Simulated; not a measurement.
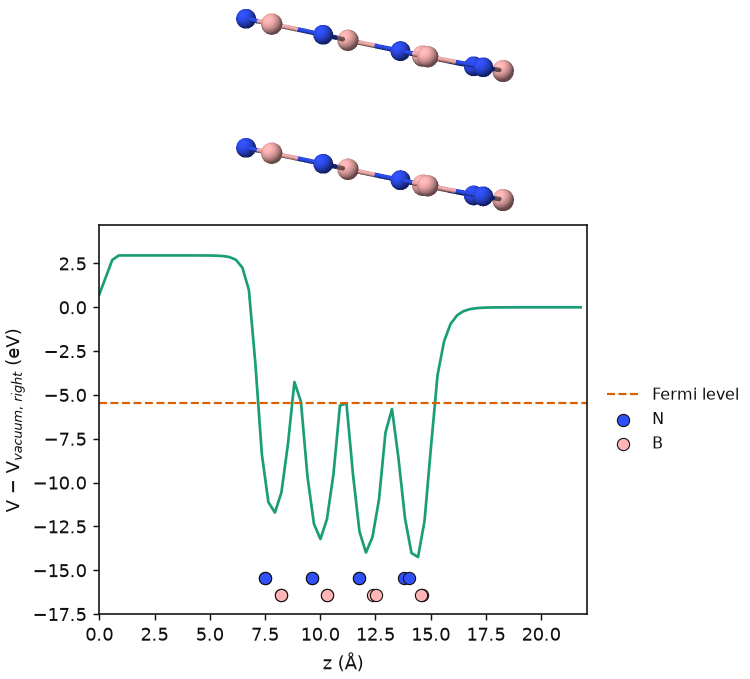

Plane-averaged electrostatic potential energy of an electron across the slab; circles at the bottom mark the heights of the atoms (positions after relaxation). The structure is drawn too.

The material is a (101) slab cut from BN (R3m), ended by B above and N below, 16 atoms in the cell, upper atoms moved at random (sigma 0.25 A), then relaxed.

Computed with an electronic-structure code: DFT PBEsol, scalar-relativistic, plane waves, PAW, no spin polarisation, 6×8×1 k mesh, Gaussian smearing of 0.05 eV.

What is the work function?

Answer. The work function is 5.46 eV at the right face and 8.42 eV at the left.

How thick are slab and vacuum?

Answer. The outermost atoms are 7.1 Å apart, which leaves 15.0 Å of vacuum in a cell 22.1 Å high.

Do the two faces differ, and what does that say about the slab's dipole?

Answer. The vacuum level is 2.96 eV higher at the left than at the right, so the slab carries a dipole along its normal; the ramp in the vacuum, at or near the edge of the plot, is the dipole correction that keeps each side flat.

Cost: the PBEsol relaxation behind this (16 atoms in its input) took 8.1 min of wall time on 2 threads of Intel Xeon at 2.5 GHz (Skylake/Cascade Lake), with a peak memory of 0.81 GiB. The host was shared with other jobs. The program was a development build.
